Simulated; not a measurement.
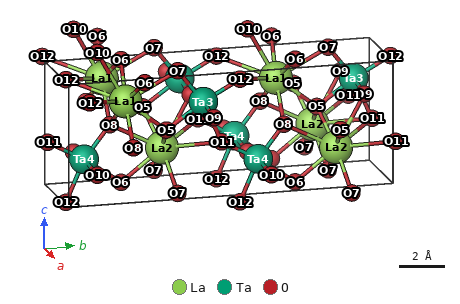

The starting point is a crystal of LaTaO4 (built on the LaTaO4-type type). Style: ball-and-stick. Shown: the conventional cell (2 times the calculation's cell), slightly off an axis. Lengths and directions refer to the drawn axes.

All numbers below come from DFT PBE, scalar-relativistic, plane waves, PAW. Settings: plane-wave cutoff 420 eV; k-point mesh 6 × 6 × 4; occupations gaussian; smearing width 0.05 eV; no spin polarisation.

The variant: The volume is changed by +10.0 %. The cell's shape and the atoms are relaxed at that volume.

Input file:
```yaml
crystal:
  lattice:
    - [2.0182728146, -7.9205517174, 0.0]
    - [2.0182728146, 7.9205517174, 0.0]
    - [0.0, 0.0, 5.7994122804]
  atoms:
    - { symbol: La, position: [0.8136842567, 0.1863157433, 0.8251374548] }
    - { symbol: La, position: [0.1863157433, 0.8136842567, 0.3251374548] }
    - { symbol: Ta, position: [0.5836171979, 0.4163828021, 0.7817237871] }
    - { symbol: Ta, position: [0.4163828021, 0.5836171979, 0.2817237871] }
    - { symbol: O, position: [0.6933320157, 0.3066679843, 0.5611935425] }
    - { symbol: O, position: [0.3066679843, 0.6933320157, 0.0611935425] }
    - { symbol: O, position: [0.6671813456, 0.3328186544, 0.0372552909] }
    - { symbol: O, position: [0.3328186544, 0.6671813456, 0.5372552909] }
    - { symbol: O, position: [0.0919265385, 0.9080734615, 0.743511254] }
    - { symbol: O, position: [0.9080734615, 0.0919265385, 0.243511254] }
    - { symbol: O, position: [0.5165354681, 0.4834645319, 0.4691786706] }
    - { symbol: O, position: [0.4834645319, 0.5165354681, 0.9691786706] }
basis:
  ecutwfc: 420
  ecutrho_ratio: 4
kpoints:
  mp_grid: { grid: [6, 6, 4] }
hamiltonian:
  xc: pbe
scf:
  occupations: { method: gaussian, width: 0.05 }
output:
  forces: true
  stress: true
  eigenvalues: true
relax:
  f_tol: 0.01
  max_steps: 40
  cell: { stress_tol: 0.1, fix: [volume] }
```

Run as
```bash
dft run input.yaml --threads 4 --pin off --max-ram 8192MiB --backend cpu --events-out ev --progress --plain --runs-dir out
```

What is the effect?

The energy rises by 34.9 meV per atom. The pressure goes from 0.0 to −7.2 GPa. The gap on the k-mesh: 3.48 eV before, 3.25 eV after. The drawn cell changes as follows: a 3.969 → 4.008 Å (+1.0 %), b 14.982 → 15.991 Å (+6.7 %), c 5.669 → 5.786 Å (+2.1 %); the volume changes by +10.0 %. The largest moves relative to the cell, 0.39 Å, are those of O11 and O12. O11 goes roughly along [0 1 2]. Largest moves by element: O 0.39 Å, La 0.26 Å, Ta 0.02 Å. Among the bonded contacts that change: La–O 3.034 → 3.650 Å, La–O 2.693 → 2.938 Å, La–O 2.712 → 2.535 Å, O–Ta 2.077 → 2.158 Å. The space group stays Cmc2_1 (No. 36).

The changed structure in the same view:

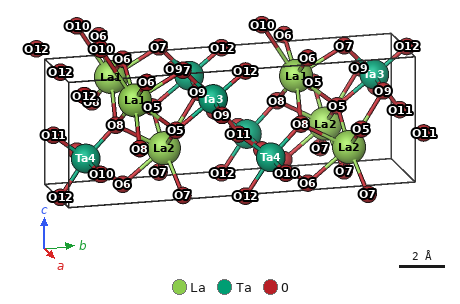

Wall times with 12 atoms in the input: PBE fixed-volume relaxation, 2.5 min; PBE cell relaxation, 2.6 min. They ran on 4 threads of Arm Neoverse V2. The times give a sense of scale, and aren't a controlled comparison. The hosts were shared with other jobs. The program was a development build.
